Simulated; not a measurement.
## Geometry relaxation of Al6N7 (part 1 of 4)

The run: geometry relaxation of Al6N7 (slab, 13 atoms in the cell). Method and program: DFT r2SCAN, scalar-relativistic, plane waves, PAW, spin-polarised.

The structure derives from an entry of the Crystallography Open Database. The input holds or restrains some coordinates. It belongs to a series of runs on one base structure; here: N put at a top N site. Figures and captions count atoms from 1; the log counts them from 0 in places.

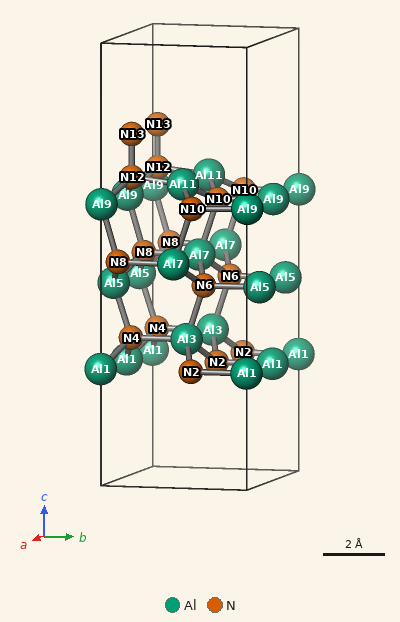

Fig. 1: The input geometry (ball-and-stick view of the 2 × 1 repeat of the cell, with the vacuum cut short, seen slightly off an axis; atoms are numbered from 1 in the order of the input). An atom can appear more than once, as a periodic image.

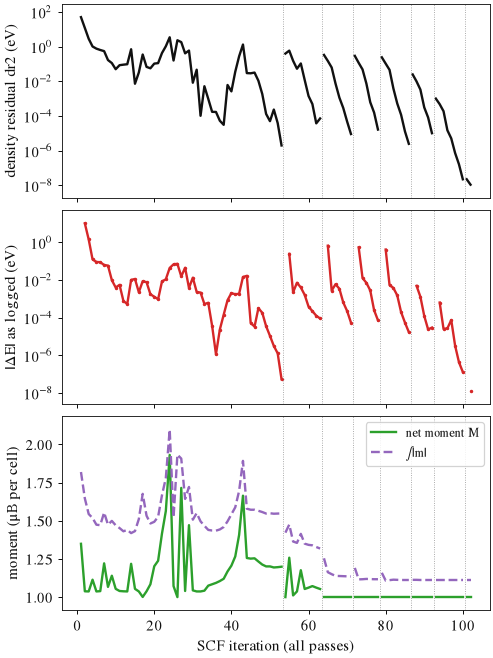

Fig. 2: Convergence of the self-consistent field: density residual dr2, size of the energy change and magnetic moment against the SCF iteration. Dotted lines part the SCF passes that the log prints in full. The net moment goes from 1.3 to 1.0 μB per cell, with excursions between 1.0 and 1.9 on the way.

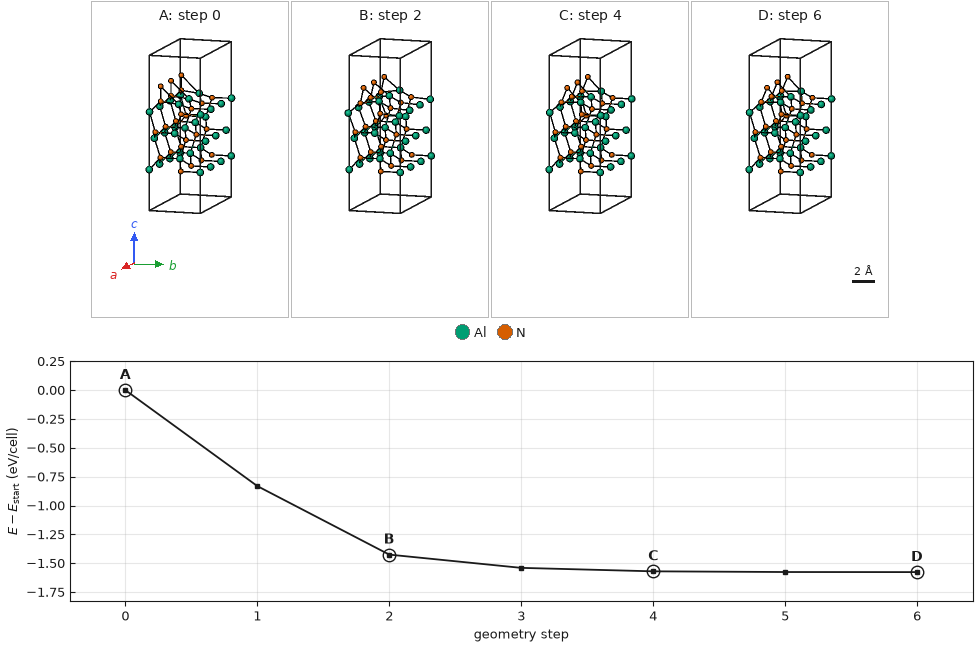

Fig. 3: Frames of the restrained relaxation (ball-and-stick view of the 3 × 1 repeat of the cell, with the vacuum cut short, seen slightly off an axis) above the curves, on which the letters mark them (the first geometry is step 0 here and step 1 in the log).

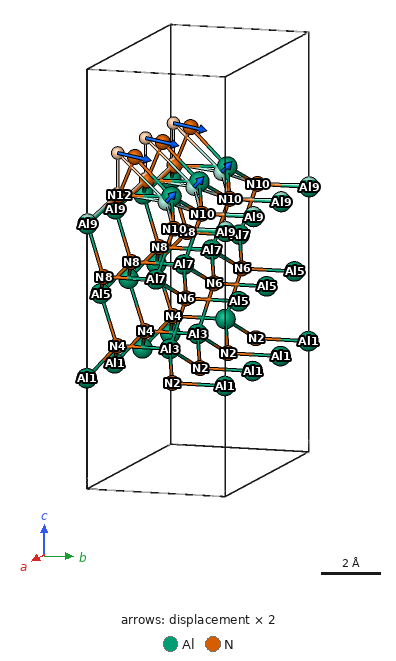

Fig. 4: Start (faint) and end (solid) with the displacements as blue arrows, magnified 2 times (ball-and-stick view of the 3 × 1 repeat of the cell, with the vacuum cut short, seen slightly off an axis). After 6 geometry steps the energy has fallen by 1.577 eV per cell of the calculation. Largest force component left free by the constraints: 2.4 eV/Å at the start, 0.017 eV/Å at the end. The atom that moves furthest is N13 (0.63 Å). By element the largest moves are N 0.63 Å, Al 0.28 Å. The lattice vectors keep their values. Distances before and after: Al11–N13 2.379 → 1.855 Å, Al11–N12 1.760 → 1.897 Å, N8–Al9 1.969 → 1.896 Å, N12–N13 1.420 → 1.489 Å. Among the angles that change: Al11–N12–N13 96.3° → 65.1°, Al11–N13–N12 47.3° → 68.1°, N12–Al11–N13 36.4° → 46.8°. (Atoms are counted from 1 in the order of the input.)

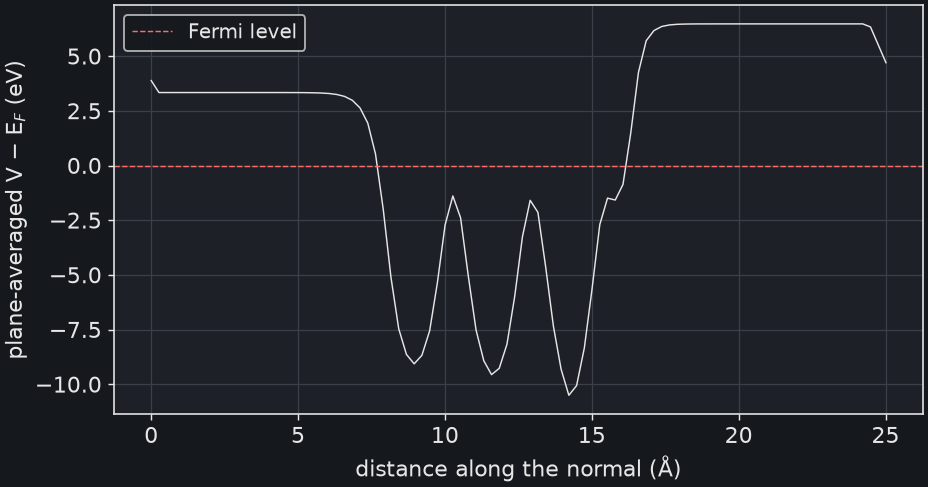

Fig. 5: Plane average of the electrostatic potential energy of an electron across the cell, from the Fermi level. The vacuum level lies 6.48 eV above the Fermi level on the upper side and 3.34 eV on the lower.

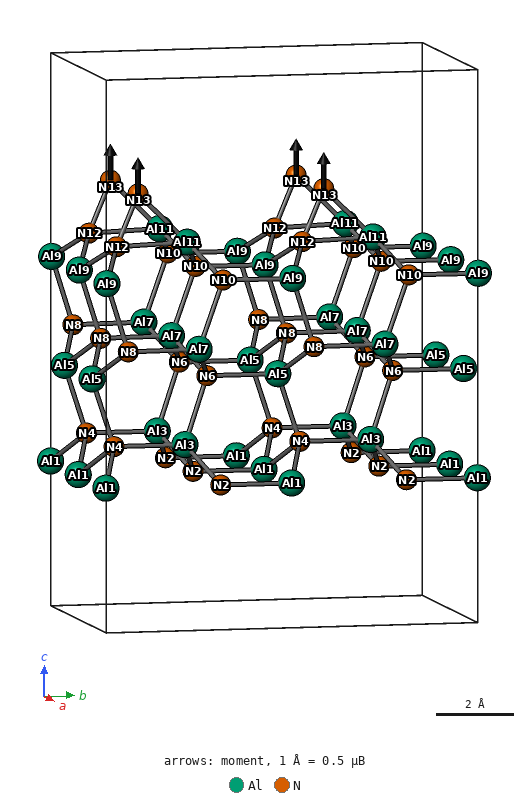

Fig. 6: Magnetic moments of the sites as black arrows (ball-and-stick view of the 2 × 2 repeat of the cell, with the vacuum cut short, seen slightly off an axis; atoms are numbered from 1 in the order of the input); small moments hardly show. The run is collinear, so the axis drawn is arbitrary. Site moments: N13 (0.48 μB); N12 (0.05 μB). They are counted near the atoms and needn't add up to the moment of the cell.

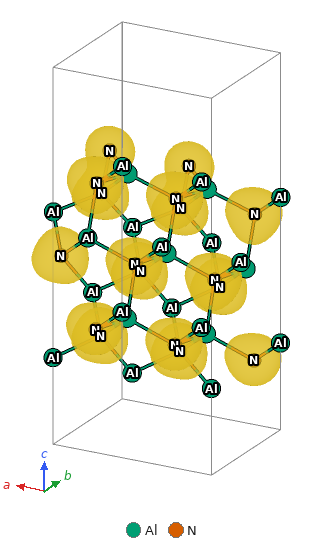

Fig. 7: Isosurface of the valence pseudo-density at 0.5 e/Å³ (yellow), seen at an oblique angle. Sticks mark near contacts. At this value the density breaks into separate islands; it holds about 65 % of the electrons treated as valence. On the grid the lowest density along these lines, outside the cores, is 1.8 e/Å³ (N–N, 1.49 Å), 0.61 e/Å³ (Al–N, 1.84 Å) and 0.57 e/Å³ (Al–N, 1.89 Å). The plotted fields are those of the smooth pseudo-waves, so they aren't physical inside the PAW spheres.

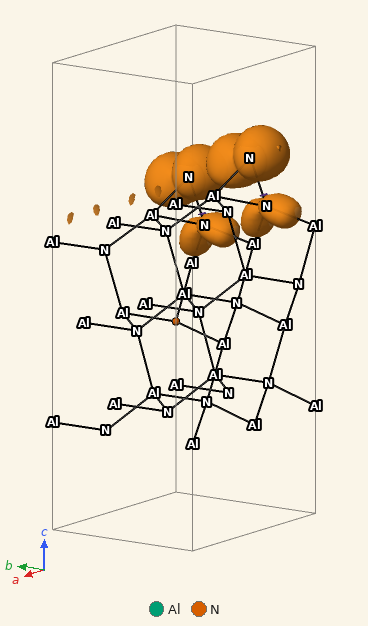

Fig. 8: Isosurfaces of the spin density (up minus down) at +0.03 (orange) and −0.03 e/Å³ (purple), seen at an oblique angle. Sticks mark near contacts. The largest spin moments sit on N: +0.5 μB in one cell of 13 atoms: a single local moment. The cell of the calculation (13 atoms) carries 1.0 μB net.

These pictures come from the run below.

Input
```yaml
crystal:
  lattice:
    - [3.106665338, 0.0, 0.0]
    - [0.0, 4.9784048454, 0.0]
    - [0.0, 0.0, 25.277719242]
  atoms:
    - { symbol: Al, position: [0.0, 0.9983070976, 0.3362645149] }
    - { symbol: "N", position: [0.0, 0.6166929024, 0.3362645149] }
    - { symbol: Al, position: [0.5, 0.4983070976, 0.3717430732] }
    - { symbol: "N", position: [0.5, 0.1166929024, 0.3717430732] }
    - { symbol: Al, position: [0.5, 0.9983070976, 0.4427001897] }
    - { symbol: "N", position: [0.5, 0.6166929024, 0.4427001897] }
    - { symbol: Al, position: [0.0, 0.496350498, 0.4760801698] }
    - { symbol: "N", position: [0.0, 0.1166534316, 0.4769050741] }
    - { symbol: Al, position: [0.0, 1.0037512039, 0.5515439179] }
    - { symbol: "N", position: [0.0, 0.6223036404, 0.5490497373] }
    - { symbol: Al, position: [0.5, 0.4730790295, 0.5738905408] }
    - { symbol: "N", position: [0.5, 0.1216986232, 0.5815206633] }
    - { symbol: "N", position: [0.5, 0.1216986232, 0.6376966176], spin: 3.0 }
basis:
  ecutwfc: 500
kpoints:
  mp_grid: { grid: [9, 6, 1] }
hamiltonian:
  xc: r2scan
scf:
  occupations: { method: gaussian, width: 0.05 }
output:
  forces: true
  eigenvalues: true
  populations: true
  write_density: true
  write_potential: true
  elf: true
  volumetric_format: npy
magnetization:
  spin_polarized: true
relax:
  adjacent_minimum: "off"
  f_tol: 0.03
  max_steps: 70
  constraints: [{ sites: [0, 1, 2, 3, 4, 5] }]
efield:
  axis: 3
  dipole_correction: true
  ramp_width: 0.04
```

Launch command:
```bash
dft run input.yaml --threads 2 --pin off --max-ram 5120MiB --backend cpu --events-out ev --progress --plain --runs-dir out
```

Output
```
Engine: dft, x86_64-unknown-linux-gnu
Pseudopotentials: kind: paw
Pseudopotential: Al, paw, valence charge 3, recommended cutoff 500 eV (meta_gga), Al.paw
Pseudopotential: N, paw, valence charge 5, recommended cutoff 500 eV (meta_gga), N.paw
Functional definition: r2SCAN
  parameter k0 = 0.174
  parameter k1 = 0.065
  parameter a1 = 4.9479
  exchange = r2scan_x(k0 = k0, k1 = k1, a1 = a1)
  correlation = r2scan_c
Crystal: 13 atoms, lattice volume = 390.951 Å³
Basis set: ecut = 500 eV, 9965 PW (Γ), exchange–correlation on 96×160×768 points (64 copies of the dense FFT grid, shifted against one another)
Bands: 41, of which v1, the nominal top of the filled ones, is band 27 counted from 1 (26 counted from 0)
Symmetry: 2 space group operations
k-points: 20 of 54 (time reversal used)
Non-local potential: Al, projectors of the file, l = 0: 2, l = 1: 2, l = 2: 1
Non-local potential: N, projectors of the file, l = 0: 2, l = 1: 2, l = 2: 1
PAW form: soft (Blöchl's): semilocal exchange-correlation on the pseudo side does not see the compensation charge
PAW frozen core: Al, regenerated for the run's functional (the file was generated under x = pbe(κ = 0.804, μ = 0.2195149727645171), c = pbe(β = 0.06672455060314922))
PAW frozen core: N, regenerated for the run's functional (the file was generated under x = pbe(κ = 0.804, μ = 0.2195149727645171), c = pbe(β = 0.06672455060314922))
PAW one-centre angular grid: Al, 302 points (default); XC on 160 Gauss nodes
PAW one-centre angular grid: N, 302 points (default); XC on 160 Gauss nodes
Initial density: superposition of atomic densities (neutral atoms: chi_scale 0, normalization atom)
Starting moments: Σ|m| = 3 μB on 1 of 13 sites
Initial wavefunctions: pseudopotential atomic-orbital guess
Functional: x = r2scan, c = r2scan; τ floored in thin density (d = 2e-4 eV/Å³)
```

Time and hardware: the r2SCAN relaxation behind this (13 atoms in its input) needed 5.6 min of wall time on 2 threads of AMD EPYC 9R45 (Zen 5), with a peak memory of 1.9 GiB. The host was shared with other jobs. The program was a development build.
